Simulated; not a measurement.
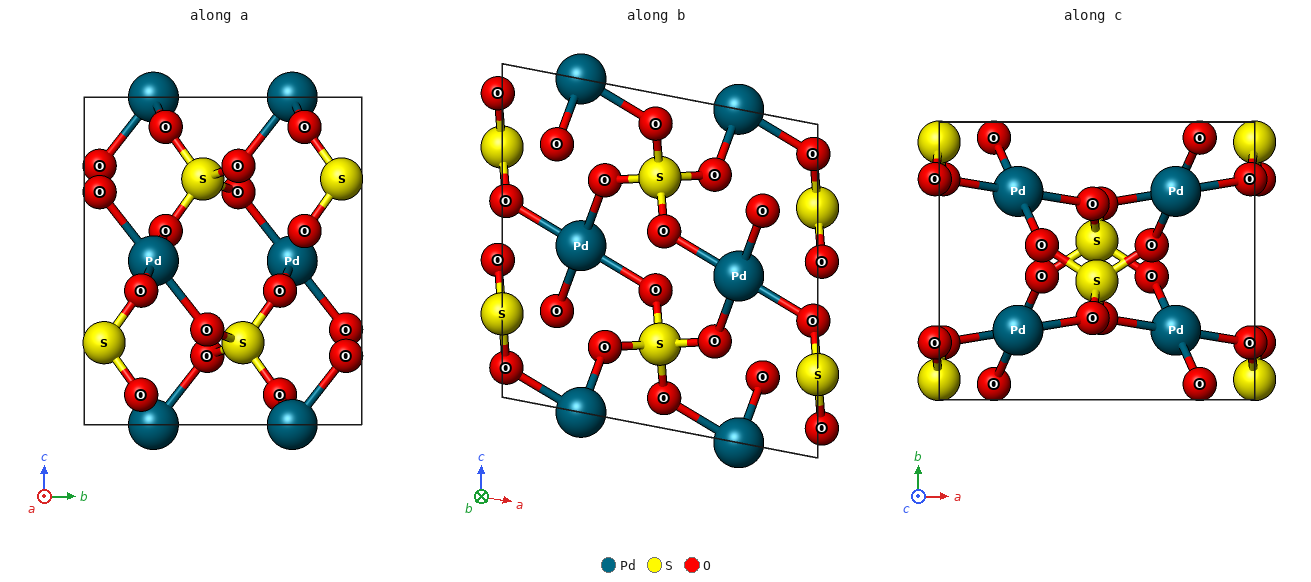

The image is a ball-and-stick drawing of a crystal, viewed along the a axis, along the b axis and along the c axis. One conventional unit cell is framed, with atoms on its boundary repeated.

Size of the cell: a = 7.332 Å, b = 6.335 Å, c = 7.608 Å, α = 90.00°, β = 100.91°, γ = 90.00°.

The bonds drawn are O–Pd up to 2.53 Å, O–S up to 1.98 Å (cut-off distances).

Formula?

Answer. PdSO4. The cell holds 4 Pd, 4 S, 16 O, counting shared atoms by their share.

Which of the Bravais lattices applies?

Answer. Base-centred monoclinic.

Which atoms are bonded to S?

Answer. Each S has four O in a tetrahedral arrangement at about 1.5 Å.

To which atoms is each O bonded?

Answer. One Pd and one S in a bent arrangement (about 2.0 Å to Pd, 1.5 Å to S).

Is the bonded network molecular, chain-like, layered or three-dimensional?

Answer. The bonds build a three-dimensional framework.

Starting structure: a structure listed in the Materials Project. Relaxation method: DFT, PBEsol, plane waves, PAW.

The PBEsol relaxation behind this (12 atoms in its input) took 2.6 min (wall time) on 4 threads of Arm Neoverse V2, with a peak memory of 0.75 GiB. Command: `dft run input.yaml --threads 4 --pin off --max-ram 4608MiB --backend cpu --events-out ev --progress --plain --runs-dir out`. The host was shared with other jobs. The program was a development build.
